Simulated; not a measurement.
# Calculations on ZrAl$_{3}$

### Relaxation

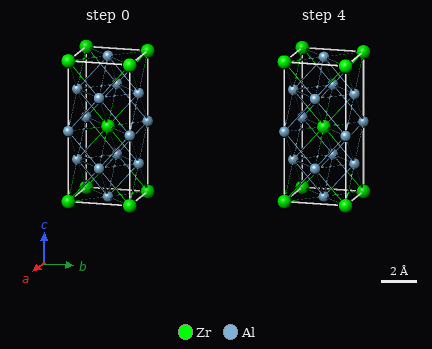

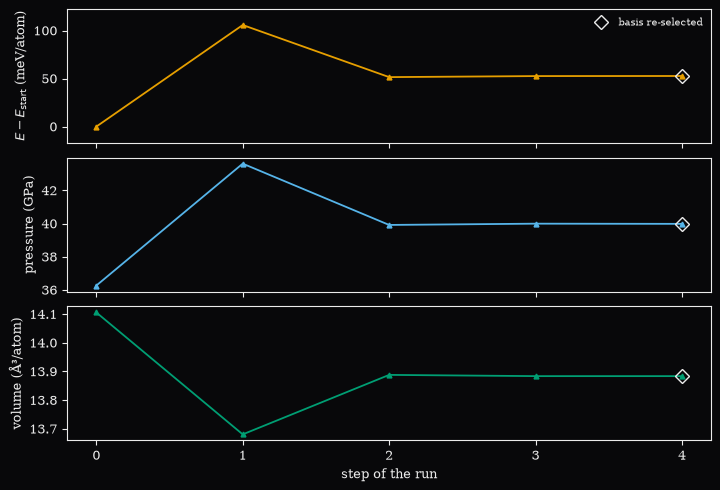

First and last geometry of a relaxation of solid ZrAl₃ (set up in I4/mmm), with the history of the run. Style: ball-and-stick. Shown: the conventional cell (2 times the calculation's cell), slightly off an axis. Lengths and directions refer to the drawn axes.

Case: relaxed at 40 GPa.

Theory: DFT PBE, scalar-relativistic, plane waves, PAW.

Input file:
```yaml
crystal:
  lattice:
    - [-1.8408227531, 1.8408227531, 4.1626596469]
    - [1.8408227531, -1.8408227531, 4.1626596469]
    - [1.8408227531, 1.8408227531, -4.1626596469]
  atoms:
    - { symbol: Zr, position: [0.0, 0.0, 0.0] }
    - { symbol: Al, position: [0.5, 0.5, 0.0] }
    - { symbol: Al, position: [0.75, 0.25, 0.5] }
    - { symbol: Al, position: [0.25, 0.75, 0.5] }
basis:
  ecutwfc: 420
kpoints:
  mp_grid: { grid: [16, 16, 16] }
hamiltonian:
  xc: pbe
scf:
  occupations: { method: gaussian, width: 0.1 }
output:
  forces: true
  stress: true
  eigenvalues: true
  write_density: true
  write_potential: true
  elf: true
  volumetric_format: npy
relax:
  adjacent_minimum: "off"
  f_tol: 0.008
  max_steps: 50
  cell: { stress_tol: 0.08, p_target: 40.0 }
```

Command:
```bash
dft run input.yaml --threads 1 --pin off --max-ram 2560MiB --backend cpu --events-out ev --progress --plain --runs-dir out
```

Read the history and describe the run.

It converged. No atom moves by more than 0.005 Å relative to the cell. The drawn cell changes as follows: a = b 3.682 → 3.668 Å (−0.4 %), c 8.325 → 8.257 Å (−0.8 %); the volume changes by −1.6 %. Near-neighbour distances that change, for instance: Zr1–Al3 2.779 → 2.761 Å, Al2–Al3 2.779 → 2.761 Å, Zr1–Al2 2.603 → 2.593 Å, Al3–Al4 2.603 → 2.593 Å. The space group stays I4/mmm (No. 139). The energy rises by 52.7 meV per atom in 3 accepted moves (4 points after the start). With the target pressure of 40 GPa, the enthalpy E + pV changes by −2.8 meV per atom. All forces vanish by symmetry, so only the cell relaxes. The pressure goes from 36.26 to 39.98 GPa. At 1 point the geometry stayed and the basis and grid were re-selected for the new cell (energy shift of 0.1 meV per atom at most each time).

```csv
step,"E − E(0), meV/atom","pressure, GPa","volume, Å³/atom",note
0,0.00,36.26,14.106,
1,105.77,43.62,13.681,
2,51.52,39.92,13.888,
3,52.60,39.99,13.884,
4,52.69,39.98,13.884,"same geometry, new basis"
```

### Relaxation

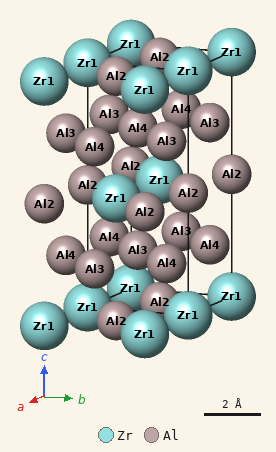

This is the input geometry for a relaxation of crystalline ZrAl3 (set up in I4/mmm). Style: spheres-only. Shown: the conventional cell (2 times the calculation's cell), repeated 2 × 1 × 1 with one cell outlined, slightly off an axis. Lengths and directions refer to the drawn axes.

Level of theory: DFT PBE, scalar-relativistic, plane waves, PAW.

Input file:
```yaml
crystal:
  lattice:
    - [-1.972251925, 1.972251925, 4.48093564]
    - [1.972251925, -1.972251925, 4.48093564]
    - [1.972251925, 1.972251925, -4.48093564]
  atoms:
    - { symbol: Zr, position: [0.0, 0.0, 0.0] }
    - { symbol: Al, position: [0.5, 0.5, 0.0] }
    - { symbol: Al, position: [0.75, 0.25, 0.5] }
    - { symbol: Al, position: [0.25, 0.75, 0.5] }
basis:
  ecutwfc: 420
kpoints:
  mp_grid: { grid: [16, 16, 16] }
hamiltonian:
  xc: pbe
scf:
  occupations: { method: gaussian, width: 0.1 }
output:
  forces: true
  stress: true
  eigenvalues: true
relax:
  adjacent_minimum: "off"
  f_tol: 0.005
  max_steps: 80
  cell: { stress_tol: 0.05 }
```

Command:
```bash
dft run input.yaml --threads 1 --pin off --max-ram 2560MiB --backend cpu --events-out ev --progress --plain --runs-dir out
```

Where does the relaxation end?

After 2 accepted moves (4 points after the start) the energy has fallen by 1.2 meV per atom. All forces vanish by symmetry, so only the cell relaxes. The pressure goes from 1.52 to 0.01 GPa. The line search rejected the trial step at point 1 of the run, counted from 0. The SCF was repeated once at an unchanged geometry on a basis and grid sized afresh for the cell, which shifted the energy by 0.1 meV per atom at most. No atom moves by more than 0.005 Å relative to the cell. Cell: a = b 3.945 → 3.960 Å (+0.4 %), c 8.962 → 9.021 Å (+0.7 %). Volume +1.5 %. Near-neighbour distances that change, for instance: Zr1–Al3 2.985 → 3.001 Å, Zr1–Al2 2.789 → 2.800 Å, Al3–Al4 2.789 → 2.800 Å. The space group stays I4/mmm (No. 139). The run took 55 s on 1 thread of Intel(R) Xeon(R) 6975P-C (Granite Rapids), on a shared host, peak memory 0.69 GiB.

### A change

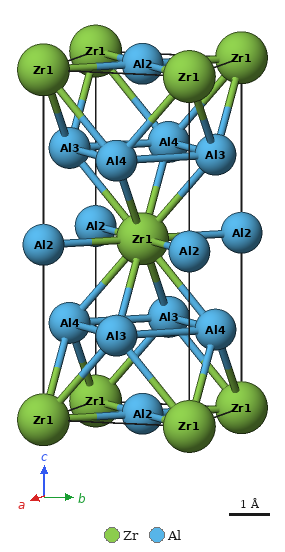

This is crystalline ZrAl3 (set up in I4/mmm). Style: ball-and-stick. Shown: the conventional cell (2 times the calculation's cell), slightly off an axis. Lengths and directions refer to the drawn axes.

All numbers below come from an electronic-structure code, DFT PBE, scalar-relativistic, plane waves, PAW. Settings: plane-wave cutoff 420 eV; k-point mesh 16 × 16 × 16; occupations gaussian; smearing width 0.1 eV; no spin polarisation.

The variant: The crystal is put under a hydrostatic pressure of 40 GPa. Cell and atoms are relaxed at that pressure.

What does the calculation give for the changed structure?

The energy rises by 388 meV per atom. Pressure: 0.0 GPa before, 40.0 GPa after. The volume changes by −21.5 %, with a = b 3.960 → 3.668 Å (−7.4 %), c 9.021 → 8.257 Å (−8.5 %). No atom moves by more than 0.005 Å relative to the cell. Some distances before and after: Al–Zr 3.001 → 2.761 Å, Al–Al 3.001 → 2.761 Å, Al–Al 2.800 → 2.593 Å, Al–Zr 2.800 → 2.593 Å. The space group stays I4/mmm (No. 139).

Drawn alike, the variant:

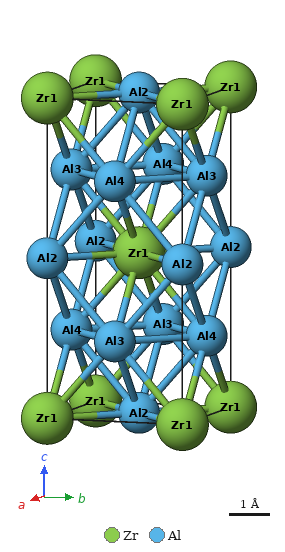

### Series

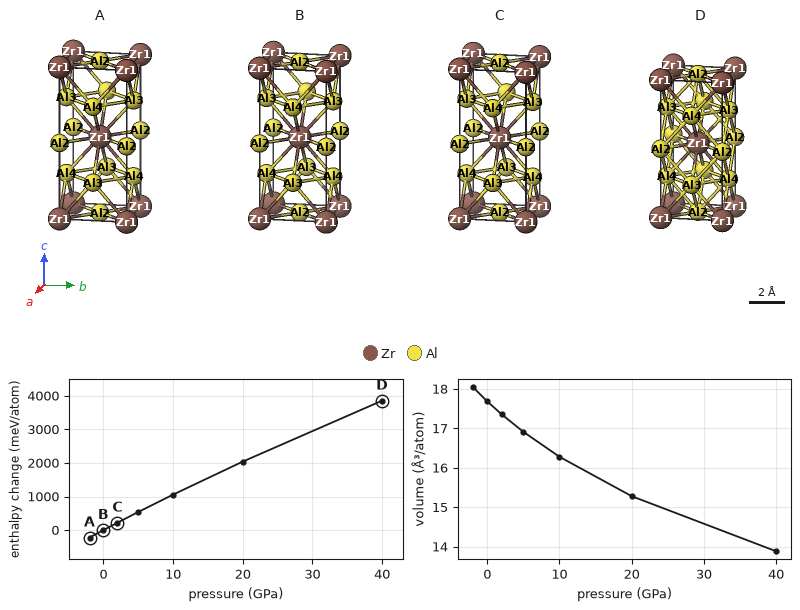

Members of a series of calculations on a crystal of ZrAl3 (set up in I4/mmm), marked on the first curve. A ball-and-stick model of the conventional cell (2 times the calculation's cell), seen slightly off an axis. Lengths and directions refer to the drawn axes.

These are results of an electronic-structure code, DFT PBE, scalar-relativistic, plane waves, PAW, not measurements. Set-up: plane-wave cutoff 420 eV; k-point mesh 16 × 16 × 16; occupations gaussian; smearing width 0.1 eV; no spin polarisation.

> How does the crystal respond to pressure?

The structure is relaxed at several pressures. A (pressure −2.0 GPa): enthalpy change −223 meV/atom, volume 18.05 Å³ per atom. B (pressure 0.0 GPa): enthalpy change 0.0 meV/atom, volume 17.68 Å³ per atom. C (pressure 2.0 GPa): enthalpy change 219 meV/atom, volume 17.36 Å³ per atom. D (pressure 40.0 GPa): enthalpy change 3855 meV/atom, volume 13.88 Å³ per atom. The rest compares A with D. Cell: a = b 3.986 → 3.668 Å (−8.0 %), c 9.090 → 8.257 Å (−9.2 %). Volume −23.1 %. Some distances before and after: Al–Al 3.022 → 2.761 Å, Al–Zr 3.022 → 2.761 Å, Al–Al 2.818 → 2.593 Å.
